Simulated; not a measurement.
System: AlP, space group F-43m (No. 216).

The cell holds 2 atoms.

How it was computed, with an electronic-structure code: volume and cell lengths of one structure relaxed by several density functionals; plane waves with PAW datasets, Γ-centred k mesh. All runs: no spin polarisation.

occupations Gaussian; smearing width 0.02 eV.

The space group named is that of the starting cell.

What does the calculation give for the volume by functional? The cases: PBE+D3(BJ); PBE; LDA.

LDA gives 20.060 Å³/atom, PBE+D3(BJ) 20.256 Å³/atom and PBE 20.874 Å³/atom.

```csv
functional,volume (Å³/atom),gap on the k mesh (eV)
PBE+D3(BJ),20.256,1.573
PBE,20.874,1.631
LDA,20.060,1.420
```

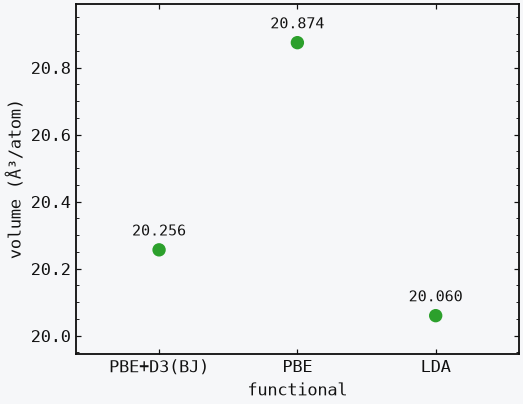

Timing: 3 of the runs behind this (inputs of 2 atoms) took 6.6 to 8.1 s of wall time each, on one thread of Arm Neoverse V1. The hosts were shared with other jobs. The program was a development build.
